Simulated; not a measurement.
**Zr7TiO16 (cell with a defect): density, localisation and related maps**

Input file:

```
crystal:
  lattice:
    - [-4.2974407741, 0.0, -5.2917550941]
    - [5.1895664815, 5.2420801746, -0.011986386]
    - [5.1895664815, -5.2420801746, -0.011986386]
  atoms:
    - { symbol: Ti, position: [0.2100338419, 0.4452362339, 0.4890297915] }
    - { symbol: Zr, position: [0.2100338419, 0.9452362339, 0.9890297915] }
    - { symbol: Zr, position: [0.7100338419, 0.4890297915, 0.9452362339] }
    - { symbol: Zr, position: [0.7100338419, 0.9890297915, 0.4452362339] }
    - { symbol: Zr, position: [0.2899661581, 0.0109702085, 0.5547637661] }
    - { symbol: Zr, position: [0.2899661581, 0.5109702085, 0.0547637661] }
    - { symbol: Zr, position: [0.7899661581, 0.0547637661, 0.0109702085] }
    - { symbol: Zr, position: [0.7899661581, 0.5547637661, 0.5109702085] }
    - { symbol: O, position: [0.1499981753, 0.6943158908, 0.52066632] }
    - { symbol: O, position: [0.1499981753, 0.1943158908, 0.02066632] }
    - { symbol: O, position: [0.6499981753, 0.02066632, 0.6943158908] }
    - { symbol: O, position: [0.6499981753, 0.52066632, 0.1943158908] }
    - { symbol: O, position: [0.9755306553, 0.3906502659, 0.1338962514] }
    - { symbol: O, position: [0.9755306553, 0.8906502659, 0.6338962514] }
    - { symbol: O, position: [0.5244693447, 0.3661037486, 0.6093497341] }
    - { symbol: O, position: [0.5244693447, 0.8661037486, 0.1093497341] }
    - { symbol: O, position: [0.4755306553, 0.1338962514, 0.8906502659] }
    - { symbol: O, position: [0.4755306553, 0.6338962514, 0.3906502659] }
    - { symbol: O, position: [0.0244693447, 0.1093497341, 0.3661037486] }
    - { symbol: O, position: [0.0244693447, 0.6093497341, 0.8661037486] }
    - { symbol: O, position: [0.3500018247, 0.47933368, 0.8056841092] }
    - { symbol: O, position: [0.3500018247, 0.97933368, 0.3056841092] }
    - { symbol: O, position: [0.8500018247, 0.8056841092, 0.97933368] }
    - { symbol: O, position: [0.8500018247, 0.3056841092, 0.47933368] }
  host:
    lattice:
      - [5.1895664815, 0.0, -0.011986386]
      - [0.0, 5.2420801746, 0.0]
      - [-0.8921257074, 0.0, 5.3037414801]
    atoms:
      - { symbol: Zr, position: [0.7242321835, 0.9562064424, 0.7899661581] }
      - { symbol: Zr, position: [0.7242321835, 0.5437935576, 0.2899661581] }
      - { symbol: Zr, position: [0.2757678165, 0.4562064424, 0.7100338419] }
      - { symbol: Zr, position: [0.2757678165, 0.0437935576, 0.2100338419] }
      - { symbol: O, position: [0.0649840355, 0.1736495708, 0.8500018247] }
      - { symbol: O, position: [0.0649840355, 0.3263504292, 0.3500018247] }
      - { symbol: O, position: [0.549015862, 0.2567540145, 0.0244693447] }
      - { symbol: O, position: [0.450984138, 0.7567540145, 0.4755306553] }
      - { symbol: O, position: [0.549015862, 0.2432459855, 0.5244693447] }
      - { symbol: O, position: [0.450984138, 0.7432459855, 0.9755306553] }
      - { symbol: O, position: [0.9350159645, 0.6736495708, 0.6499981753] }
      - { symbol: O, position: [0.9350159645, 0.8263504292, 0.1499981753] }
basis:
  ecutwfc: 420
  xc_grid: 2
kpoints:
  mp_grid: { grid: [2, 2, 2], shift: [0.5, 0.5, 0.5] }
hamiltonian:
  xc: pbe
scf:
  occupations: { method: gaussian, width: 0.02 }
output:
  forces: true
  stress: false
  eigenvalues: true
  charged_corrections: { defect_position: [0.21003384, 0.44523623, 0.48902979] }
  write_density: true
  write_potential: true
  elf: true
  volumetric_format: npy
relax:
  adjacent_minimum: "off"
  f_tol: 0.03
  max_steps: 40
```

Command:

```sh
dft run input.yaml --threads 8 --pin off --max-ram 16384MiB --backend cpu --events-out ev --progress --plain --runs-dir out
```

The fields are those of the relaxed geometry.

Computed without spin polarisation.

Theory: DFT PBE, scalar-relativistic, plane waves, PAW.

The density is the valence pseudo-density of a PAW calculation; it isn't the true density close to the nuclei.

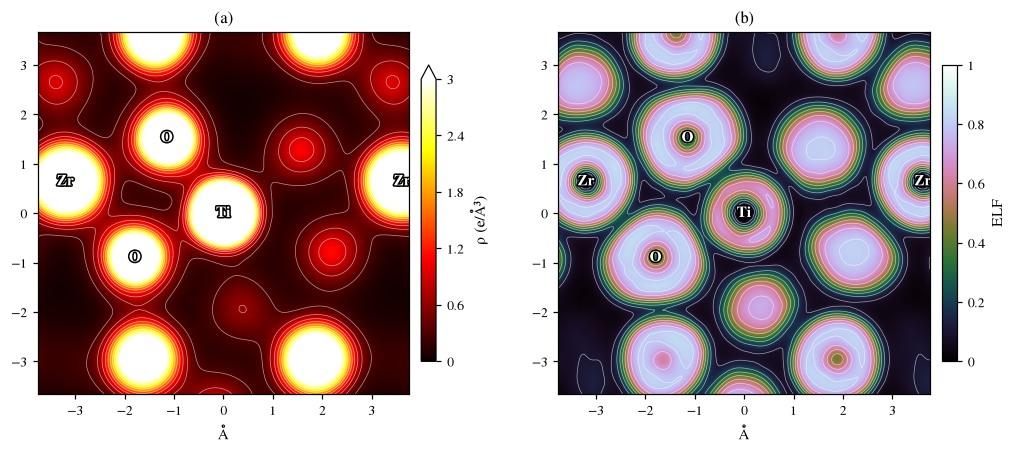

Figure 1. (a) valence electron density; (b) electron localisation function on the (001) plane of the calculation cell.

Question: What does the map show?

Answer:
- Atoms in the plane: Ti, Zr and O.
- Atoms just off the plane (Zr, 0.3 Å away and O, 0.7 Å away) can leave unmarked features too.
- Ti–O (1.91 Å): ρ at the midpoint is about 0.83 e/Å³; the ELF peaks at about 0.85 in the valence shell of O, 0.6 Å from its nucleus, and is about 0.25 at the midpoint (no shared electron pair shows on this line).
- Ti–O (2.01 Å): ρ is about 0.64 e/Å³ halfway; the ELF peaks at about 0.85 in the valence shell of O, 0.6 Å from its nucleus, and is about 0.25 at the midpoint; no shared electron pair shows on this line.
- Zr–O (2.09 Å): ρ is about 0.69 e/Å³ halfway; the ELF peaks at about 0.85 in the valence shell of O, 0.6 Å from its nucleus, and drops to about 0.20 between the two atoms; no shared electron pair shows on this line.
- Zr–O (2.23 Å): the density is about 0.5 e/Å³ at the midpoint; the ELF peaks at about 0.85 in the valence shell of O, 0.6 Å from its nucleus, and drops to about 0.20 between the two atoms: no shared electron pair shows on this line.
- Between the atoms the lowest density in this plane is 0.05 e/Å³.
- The features right at Ti and Zr lie inside the PAW spheres, where the map follows smoothed inner orbitals and isn't to be read closely.

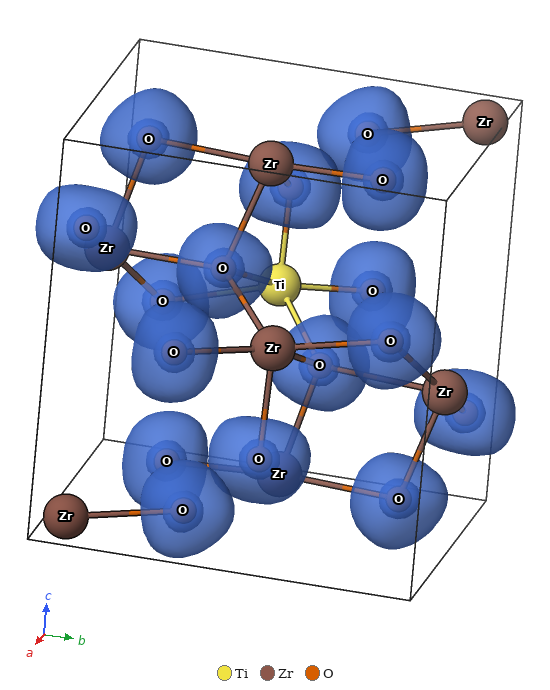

Figure 2. Isosurface of the ELF at 0.7 (blue), seen slightly off an axis. Only the valence region is drawn (cores and ρ < 0.01 e/Å³ removed). Sticks mark near contacts.

Question: Where are the electrons localised?

Answer: At this value the surface marks out 16 regions wrapped around O (the valence shell of each), counted in one cell of 24 atoms. Regions shared between cells count once.


Ti–O (1.84 Å): the ELF peaks at about 0.80 in the valence shell of O, 0.6 Å from its nucleus, and is about 0.25 at the midpoint; no shared electron pair shows on this line. Zr–O (2.05 Å): the ELF peaks at about 0.85 in the valence shell of O, 0.6 Å from its nucleus, and drops to about 0.25 between the two atoms (no shared electron pair shows on this line).

Question: Does the calculation make it a metal, or give it a gap?

Answer: It is gapped, with a Kohn–Sham gap of 3.1 eV at the computed k-points, an upper bound to the gap of this method.

Run time: the PBE relaxation behind this (24 atoms in its input) needed 22 s of wall time on 8 threads of Arm Neoverse V2, with a peak memory of 0.88 GiB. The machine was shared, and the program was a development build.
